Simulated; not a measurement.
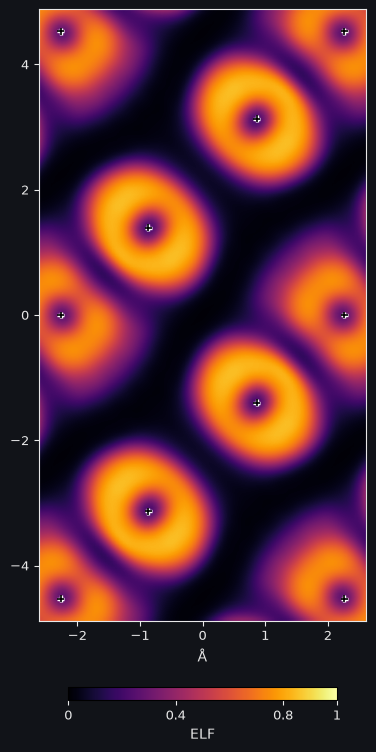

The electron localisation function on a plane through atoms (crosses mark nuclei in the plane).

Method: DFT PBE, scalar-relativistic, plane waves, PAW.

Candidates:
A. Y2CF2, a = 3.66 Å, b = 3.66 Å, c = 6.47 Å, α = 90.00°, β = 90.00°, γ = 120.00°. Space group P-3m1.
B. IrO2, a = 4.53 Å, b = 4.53 Å, c = 3.18 Å, α = 90.00°, β = 90.00°, γ = 90.00°. Space group P4₂/mnm; computed without spin polarisation.

### Which candidate gave the map?

Candidate B: IrO2 on the (001) plane of the conventional cell, which holds Ir and O. Ir–O (1.98 Å): the ELF peaks at about 0.85 in the valence shell of O, 0.6 Å from its nucleus, and is about 0.20 at the midpoint (no shared electron pair shows on this line).

Cost: of two timed runs behind this (PBE cell relaxation; inputs of 5 to 6 atoms), the shorter took 26 s of wall time and the longer 50 s, on 2 threads of Arm Neoverse V1 or Arm Neoverse V2. The hosts were shared with other jobs. The program was a development build.
